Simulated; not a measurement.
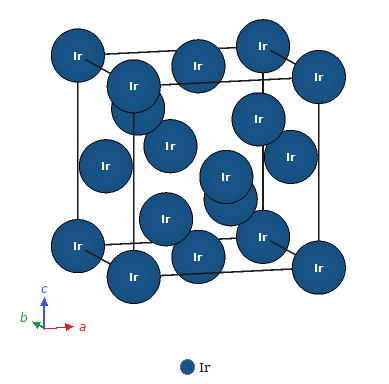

A spheres-only picture of a crystal structure, seen slightly off an axis. The wireframe shows the conventional unit cell.

### Count the atoms in the cell.

8 (iridium), counting shared atoms by their share.

### Which of the Bravais lattices applies?

Face-centred cubic.

### Which space group does it belong to?

Fd-3m (No. 227), with Ir on 8a.

### What is the name of this structure type?

Diamond.

The structure comes from a structure listed in the Materials Project, with elements exchanged, so it need not be a known form of the compound. The final geometry of a relaxation with DFT r2SCAN, scalar-relativistic, plane waves, PAW is shown.

Run time: the r2SCAN cell relaxation behind this took 25 s (wall time) on one thread of Intel Xeon Platinum 8488C (Sapphire Rapids). Shared host; development build.
